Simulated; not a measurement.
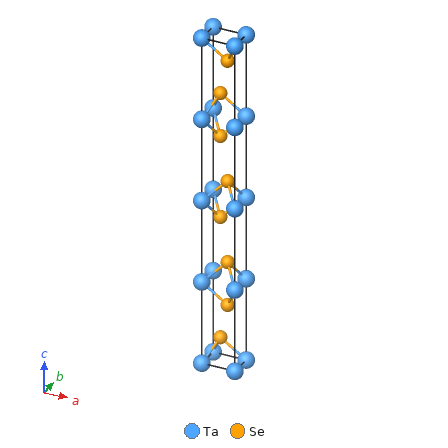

System: TaSe₂, space group P6_3/mmc (No. 194). The picture shows the conventional cell.

Structure:
```
CELL_PARAMETERS angstrom
3.46000 0.00000 0.00000
-1.73000 2.99645 0.00000
0.00000 0.00000 25.18000
ATOMIC_POSITIONS crystal
Ta 0.00000 0.00000 0.25000
Ta 0.00000 0.00000 0.75000
Ta 0.00000 0.00000 0.00000
Ta 0.00000 0.00000 0.50000
Se 0.66667 0.33333 0.18400
Se 0.33333 0.66667 0.68400
Se 0.66667 0.33333 0.31600
Se 0.33333 0.66667 0.81600
Se 0.33333 0.66667 0.06500
Se 0.66667 0.33333 0.56500
Se 0.33333 0.66667 0.43500
Se 0.66667 0.33333 0.93500
```

Calculation: volume and cell lengths of one structure relaxed by several density functionals; plane waves with PAW datasets, Γ-centred k mesh. All runs: no spin polarisation.

| setting | value |
| --- | --- |
| occupations | Gaussian |
| smearing width | 0.1 eV |

The space group named is that of the starting cell.

Predict the volume by functional. The cases: LDA; PBE+D3(BJ).

LDA gives 20.267 Å³/atom, PBE+D3(BJ) 20.871 Å³/atom.

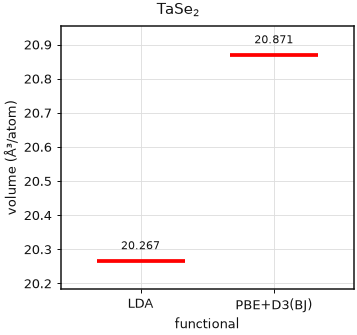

Wall-clock times with 12 atoms in the input, where recorded: LDA cell relaxation, 3.2 min; PBE+D3(BJ) cell relaxation, 3.7 min. They ran on 2 threads of Arm Neoverse V2. The times give a sense of scale, and aren't a controlled comparison. The hosts were shared with other jobs. The program was a development build.
